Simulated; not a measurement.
## Electronic structure of MoSe2 in real space

Input

```
crystal:
  lattice:
    - [3.288, 0.0, 0.0]
    - [-1.644, 2.8474915276, 0.0]
    - [0.0, 0.0, 12.9]
  atoms:
    - { symbol: Mo, position: [0.6666666667, 0.3333333333, 0.75] }
    - { symbol: Mo, position: [0.3333333333, 0.6666666667, 0.25] }
    - { symbol: Se, position: [0.6666666667, 0.3333333333, 0.375] }
    - { symbol: Se, position: [0.3333333333, 0.6666666667, 0.875] }
    - { symbol: Se, position: [0.6666666667, 0.3333333333, 0.125] }
    - { symbol: Se, position: [0.3333333333, 0.6666666667, 0.625] }
hamiltonian:
  xc: wpbeh
  pseudopotentials: { kind: paw }
kpoints:
  mp_grid: { grid: [5, 5, 2] }
scf:
  occupations: { method: fermi_dirac, width: 0.05 }
output:
  forces: true
  stress: true
  eigenvalues: true
  write_density: true
  write_potential: true
  elf: true
  volumetric_format: npy
```

Command:

```sh
dft run input.yaml --threads 2 --pin off --max-ram 5632MiB --backend cpu --events-out ev --progress --plain --runs-dir out
```

Below, planes, directions and counts refer to the conventional cell (a = 3.29 Å, b = 3.29 Å, c = 12.90 Å, α = 90.00°, β = 90.00°, γ = 120.00°).

Space group P6₃/mmc; not relaxed (largest force 0.8 eV/Å); computed pressure about 5 GPa in this cell.

Method: Kohn-Sham DFT of a periodic cell, wPBEh, built-in PAW.

In a PAW calculation such maps are meaningful between the atoms, not at the nuclei.

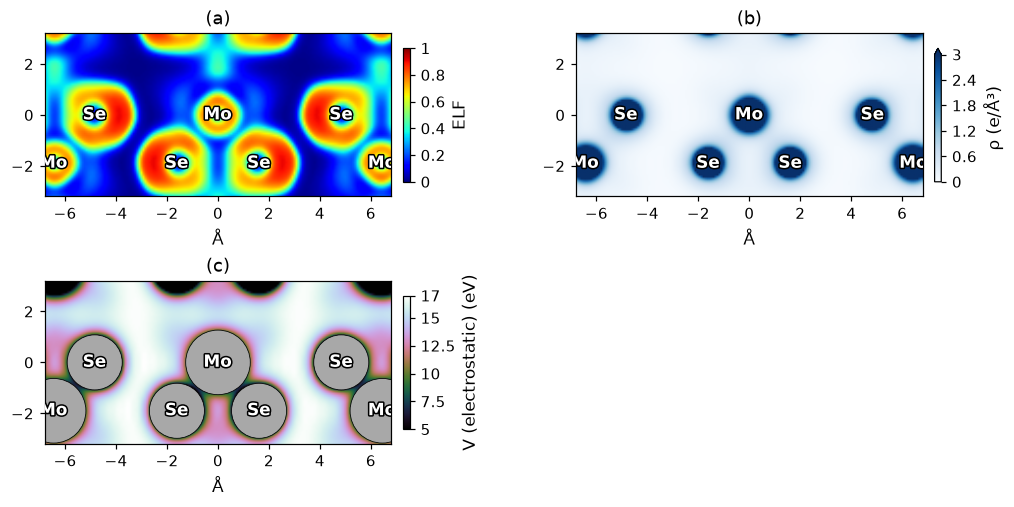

Figure 1. (a) electron localisation function; (b) valence charge density (pseudo); (c) electrostatic potential (local pseudopotential plus Hartree) felt by an electron on the (110) plane of the conventional cell. Grey discs cover the atomic cores in the potential map.

Question: What does the map show?

Answer: The plane passes through Mo and Se nuclei. Mo–Se (2.49 Å): the density is about 0.58 e/Å³ at the midpoint; the ELF is about 0.50 at the midpoint. Between the atoms the lowest density in this plane is 0.01 e/Å³. The features right at Mo lie inside the PAW spheres, where the map follows smoothed inner orbitals and isn't to be read closely. Outside the cores the potential energy rises away from the atoms and is highest about 2.0 Å from the nearest atoms; its zero is arbitrary.

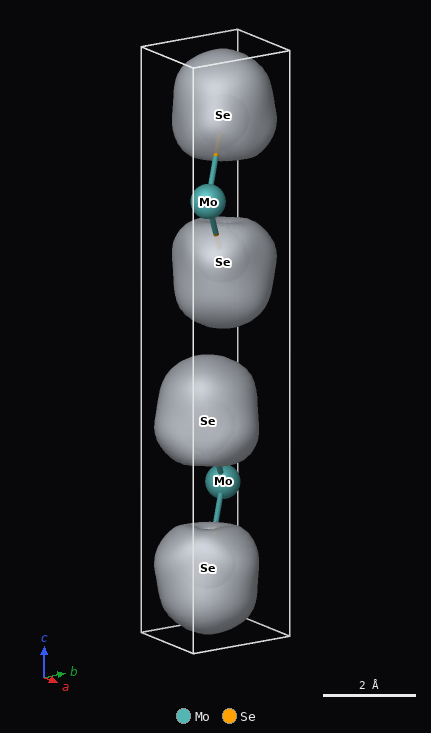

Figure 2. Isosurface of the electron localisation function at 0.65 (grey), seen slightly off an axis. Core shells and regions of very low density are left out. Sticks mark near contacts.

Question: Where are the electrons localised?

Answer: At this value the surface marks out four regions wrapped around Se (the valence shell of each), counted in one cell of 6 atoms. Regions shared between cells count once.

Question: Metal or insulator at this level of theory?

Answer: It is gapped, with a Kohn–Sham gap of 1.4 eV at the computed k-points, an upper bound to the gap of this method.

The wPBEh single point behind this (6 atoms in its input) took 59 s (wall time) on 2 threads of Arm Neoverse V1, with a peak memory of 1.8 GiB. The host was shared, and the program was a development build.
